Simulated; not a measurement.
**Run report: SnO₂, single-point calculation**

The run: single-point calculation of SnO₂ (6 atoms in the cell). Method and program: DFT r2SCAN, scalar-relativistic, plane waves, PAW, no spin polarisation.

The structure derives from a Materials Project entry.

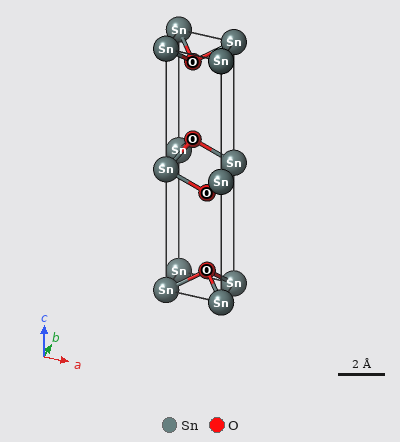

Fig. 1: The input geometry (ball-and-stick view of the cell of the calculation, seen slightly off an axis). An atom can appear more than once, as a periodic image. Near neighbours in the periodic cell (some may lie outside the picture): Sn has 6 O at 2.09 Å; O has 3 Sn at 2.09 Å.

**Input file**
```yaml
crystal:
  lattice:
    - [3.1886189768, 0.0, 0.0]
    - [-1.5943094884, 2.7614250369, 0.0]
    - [0.0, 0.0, 11.1094157652]
  atoms:
    - { symbol: Sn, position: [0.0, 0.0, 0.5] }
    - { symbol: Sn, position: [0.0, 0.0, 0.0] }
    - { symbol: O, position: [0.6666666667, 0.3333333333, 0.4107672637] }
    - { symbol: O, position: [0.6666666667, 0.3333333333, 0.0892327363] }
    - { symbol: O, position: [0.3333333333, 0.6666666667, 0.5892327363] }
    - { symbol: O, position: [0.3333333333, 0.6666666667, 0.9107672637] }
basis:
  ecutwfc: 500
kpoints:
  mp_grid: { grid: [12, 12, 2] }
hamiltonian:
  xc: r2scan
scf:
  occupations: { method: gaussian, width: 0.05 }
output:
  forces: true
  stress: true
  eigenvalues: true
  write_density: true
  write_potential: true
  elf: true
  volumetric_format: npy
```

Hardware: 2 threads of Intel Xeon @ 2.90GHz (Ice Lake), 192 GiB of memory available, shared host.

Run as:
```bash
dft run input.yaml --threads 2 --pin off --max-ram 5120MiB --backend cpu --events-out ev --progress --plain --runs-dir out
```

**Log**
```
Engine: dft, x86_64-unknown-linux-gnu
Pseudopotentials: kind: paw
Pseudopotential: Sn, paw, valence charge 14, recommended cutoff 500 eV (meta_gga), Sn.paw
Pseudopotential: O, paw, valence charge 6, recommended cutoff 500 eV (meta_gga), O.paw
Functional definition: r2SCAN
  parameter k0 = 0.174
  parameter k1 = 0.065
  parameter a1 = 4.9479
  exchange = r2scan_x(k0 = k0, k1 = k1, a1 = a1)
  correlation = r2scan_c
Crystal: 6 atoms, lattice volume = 97.820 Å³
Basis set: ecut = 500 eV, 2507 PW (Γ), exchange–correlation on 96×96×360 points (64 copies of the dense FFT grid, shifted against one another)
Bands: 32, of which v1, the nominal top of the filled ones, is band 26 counted from 1 (25 counted from 0)
Symmetry: 24 space group operations
Space group: P63/mmc (ITA 194), of the structure as read, at distance tolerance 4.6e-5 Å
k-points: 38 of 288
Non-local potential: Sn, projectors of the file, l = 0: 2, l = 1: 2, l = 2: 2, l = 3: 2
Non-local potential: O, projectors of the file, l = 0: 2, l = 1: 2, l = 2: 1
PAW form: soft (Blöchl's): semilocal exchange-correlation on the pseudo side does not see the compensation charge
PAW frozen core: Sn, regenerated for the run's functional (the file was generated under x = pbe(κ = 0.804, μ = 0.2195149727645171), c = pbe(β = 0.06672455060314922))
PAW frozen core: O, regenerated for the run's functional (the file was generated under x = pbe(κ = 0.804, μ = 0.2195149727645171), c = pbe(β = 0.06672455060314922))
PAW one-centre angular grid: Sn, 590 points (default); XC on 249 of its mesh's 2787 points in the sphere
PAW one-centre angular grid: O, 302 points (default); XC on 160 Gauss nodes
Initial density: superposition of atomic densities (neutral atoms: chi_scale 0, normalization atom), corrected by the library's trained network
Initial wavefunctions: pseudopotential atomic-orbital guess
Functional: x = r2scan, c = r2scan; τ floored in thin density (d = 2e-4 eV/Å³)
SCF iter   1: F=—  HF=-14350.891743 eV  |F-HF|=—  |Δ(HF+E_count)|=         —  Δρ=9.31e-3  dr2=7.32e-2  dr2_τ=2.57e-1  ethr=1.77e-3  ⟨swp⟩=6.9  Hψ=5690  notcnv=0
preconditioner: auto → Resta (q_TF=auto, 2.456 Å⁻¹)  ε∞=2.8  [insulator: Δε(μ)=3.099 eV  Ē_g=20.011 eV  σ=0.050 eV  W_gap=1.00  n_scr=26 (ndim 8)  ℏωp=27.1 eV  f_vac=0.279  D(μ)=0.00/eV (n_scr^D=0)  ε∞_Penn≈2.8]
SCF iter   2: F=—  HF=-14351.011589 eV  |F-HF|=—  |Δ(HF+E_count)|=   1.20e-1  Δρ=5.31e-3  dr2=1.75e-2  dr2_τ=1.30e-3  ethr=1.41e-4  ⟨swp⟩=2.5  Hψ=2311  notcnv=0  defer=71
SCF iter   3: F=—  HF=-14351.009939 eV  |F-HF|=—  |Δ(HF+E_count)|=   1.65e-3  Δρ=9.55e-4  dr2=9.30e-4  dr2_τ=1.43e-4  ethr=3.37e-5  ⟨swp⟩=2.8  Hψ=1638  notcnv=0  defer=71
SCF iter   4: F=—  HF=-14351.009900 eV  |F-HF|=—  |Δ(HF+E_count)|=   3.90e-5  Δρ=2.63e-4  dr2=5.53e-5  dr2_τ=4.58e-6  ethr=1.79e-6  ⟨swp⟩=2.0  Hψ=1687  notcnv=0  defer=71
SCF iter   5: F=—  HF=-14351.009919 eV  |F-HF|=—  |Δ(HF+E_count)|=   1.88e-5  Δρ=1.28e-4  dr2=2.12e-5  dr2_τ=1.11e-6  ethr=1.06e-7  ⟨swp⟩=2.9  Hψ=2591  notcnv=0  defer=71
SCF iter   6: F=—  HF=-14351.009916 eV  |F-HF|=—  |Δ(HF+E_count)|=   3.07e-6  Δρ=5.45e-5  dr2=3.55e-6  dr2_τ=8.86e-8  ethr=4.08e-8  ⟨swp⟩=2.4  Hψ=1985  notcnv=0  defer=71
SCF iter   7: F=-14351.009915 eV  HF=-14351.009915 eV  |F-HF|=5.64e-8  |Δ(HF+E_count)|=   2.45e-7  Δρ=6.65e-6  dr2=5.72e-8  dr2_τ=2.18e-9  ethr=1.92e-10  ⟨swp⟩=14.8  Hψ=10834  notcnv=0
SCF 1 converged in 7 iterations: F = -14351.009915 eV  dr2 = 5.72e-8
  greatest PAW one-centre occupation: 0.996 electrons in one spin orbital (limit 2), on the Sn atom at site 1 (counted from 0), in its partial waves of l = 2
```

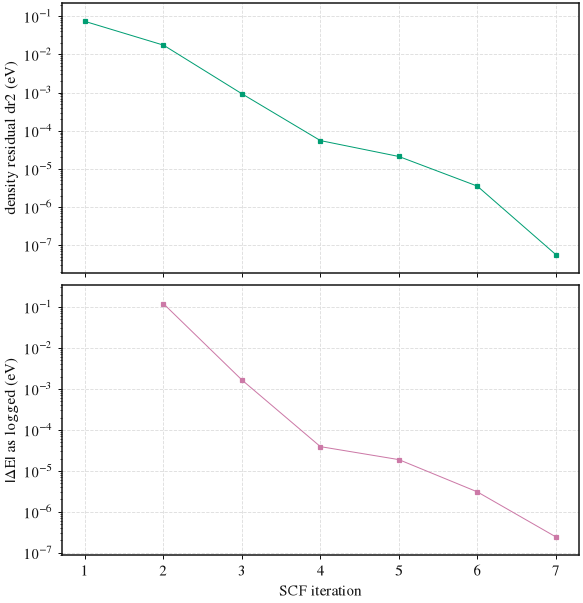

Fig. 2: Convergence of the self-consistent field: density residual dr2 and size of the energy change against the SCF iteration. The residual falls at every step.

```
SCF converged after 7 iterations
Free energy (F): -14351.009915 eV
Harris-Foulkes:  -14351.009915 eV  (|F-HF|=5.64e-8)
Internal energy: -14351.009915 eV  (E = F + TS)
E sigma→0 (E₀):  -14351.009915 eV
Fermi energy:    5.509153 eV
--- Per-component energies (eV) ---
  E_band       = -392.452420
  E_kinetic    = 1083.027263
  E_local      = -5313.757437  (includes V_loc(G=0)·N_el)
  E_nonlocal   = 130.334378
  E_hartree    = 2601.967381
  E_xc         = -1036.197207
  E_vxc        = -624.192116  (∫ρ·V_xc dr)
  E_paw        = -8982.517128  (= ΣΔE_a)
  E_vpaw       = -912.116521  (= ΣTr[D̂ρ^β])
  E_aug_tail   = 0.004057  (compensation charges beyond the density's cutoff)
  E_vtau       = 40.302765  (kinetic-family band-sum trace: ∫τ·v_τ [+ j·A + Jᵃ·Aᵃ] dr)
  E_ewald      = -2835.214099
  E_core_change = 1.342876  (= ΣΔE_core)
  E_smearing   = -0.000000  (= −TS)
  E_closure    = 0.000000  (closes the sum)
  Σ components = -14351.009915   (vs F -14351.009915, Δ=0.00e0)
--- Forces (eV/Å), atoms counted from 1 ---
  atom   1  Sn     0.00000000    -0.00000000     0.00000000
  atom   2  Sn     0.00000000    -0.00000000     0.00000000
  atom   3  O     -0.00000000     0.00000000    -0.00091540
  atom   4  O     -0.00000000     0.00000000     0.00091540
  atom   5  O     -0.00000000    -0.00000000     0.00091540
  atom   6  O      0.00000000    -0.00000000    -0.00091540
  max |Σ_I F_I| component: 1.85e-17 eV/Å
--- Stress (GPa, compression-positive) ---
        0.011499      -0.000000       0.000000
        0.000000       0.011499       0.000000
        0.000000       0.000000       0.012433
  P = ⅓ Tr σ = 0.0118 GPa (0.118 kbar)
--- Band table (eV; the first three rows and the last of 38) ---
  k-point 0: bands = ["-16.6367", "-16.6354", "-16.2746", "-16.2746", "-16.2746", "-16.2746", "-16.0398", "-16.0398", "-16.0398", "-16.0398", "-14.8718", "-14.8572", "-13.2723", "-13.2474", "0.3470", "0.5482", "2.6760", "2.6760", "2.6886", "2.6886", "3.0274", "3.1679", "3.1679", "3.1809", "3.1809", "3.4823", "7.0203", "7.6428", "10.4053", "10.7809", "14.4873", "14.5008"]
  k-point 1: bands = ["-16.6360", "-16.6360", "-16.2746", "-16.2746", "-16.2746", "-16.2746", "-16.0398", "-16.0398", "-16.0398", "-16.0398", "-14.8645", "-14.8645", "-13.2598", "-13.2598", "0.4422", "0.4422", "2.6823", "2.6823", "2.6823", "2.6823", "3.1745", "3.1745", "3.1745", "3.1745", "3.2514", "3.2514", "7.3275", "7.3275", "10.6038", "10.6038", "14.5007", "14.5007"]
  k-point 2: bands = ["-16.5966", "-16.5954", "-16.3569", "-16.3565", "-16.2577", "-16.2577", "-16.0604", "-16.0603", "-16.0408", "-16.0407", "-14.8359", "-14.8213", "-13.1285", "-13.1042", "0.2267", "0.3861", "2.2563", "2.3450", "2.4759", "2.4885", "2.8186", "2.9870", "3.2637", "3.2777", "3.3666", "3.6569", "7.4193", "7.9776", "10.6416", "11.0599", "14.3368", "14.6338"]
  k-point 37: bands = ["-16.8940", "-16.8940", "-16.8923", "-16.8923", "-16.0715", "-16.0715", "-16.0714", "-16.0714", "-16.0363", "-16.0363", "-12.4903", "-12.4903", "-12.4768", "-12.4768", "-2.4911", "-2.4911", "0.2472", "0.2472", "0.2668", "0.2668", "1.2813", "1.2813", "3.6777", "3.6777", "3.8253", "3.8253", "11.3445", "11.3445", "14.6814", "14.6814", "15.4556", "15.4556"]
```

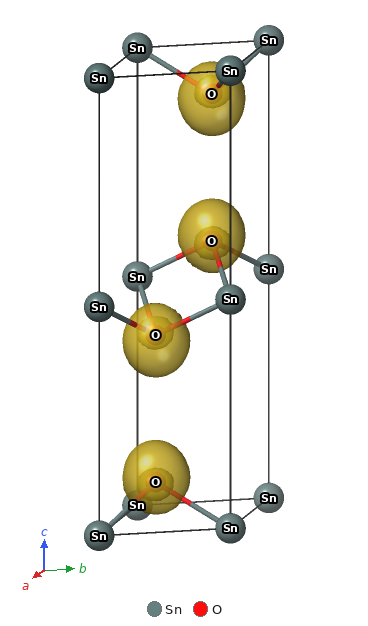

Fig. 3: Isosurface of the electron localisation function at 0.75 (yellow), seen slightly off an axis. Only the valence region is drawn (cores and ρ < 0.01 e/Å³ removed). Sticks mark near contacts. The outline is the cell set on symmetry axes. Along the contacts the grid gives the following. Sn–O (2.09 Å): the ELF is about 0.25 at the midpoint. The plotted fields are those of the smooth pseudo-waves, so they aren't physical inside the PAW spheres.

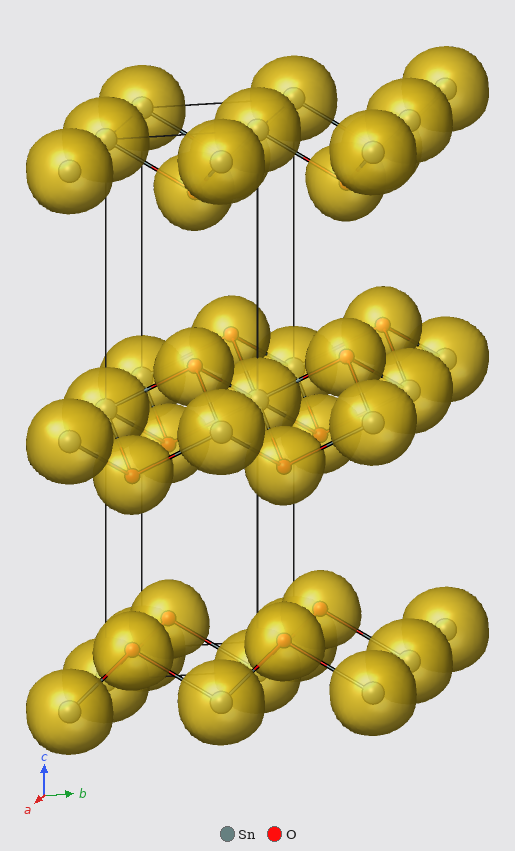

Fig. 4: Isosurface of the valence pseudo-density at 0.8 e/Å³ (yellow), seen slightly off an axis. Sticks mark near contacts. The outline is the cell set on symmetry axes. At this value the density breaks into separate islands; it holds about 75 % of the electrons treated as valence (semicore included). It is pinched off along the Sn–O (2.09 Å) contacts. On the grid the lowest density along these lines, outside the cores, is 0.63 e/Å³ (Sn–O, 2.09 Å).

**Summary**

- outcome: converged
- space group (tolerance 0.01 Å): P6₃/mmc (194)
- electrons treated: 52
- free energy: −14351.0099 eV
- Fermi energy: 5.509 eV
- gap on the k-point mesh: 3.02 eV
- pressure: 0.01 GPa
- largest force (length of the vector): 0.001 eV/Å
- wall time: 8.3 s (CPU time 16 s)
- peak memory: 0.68 GiB
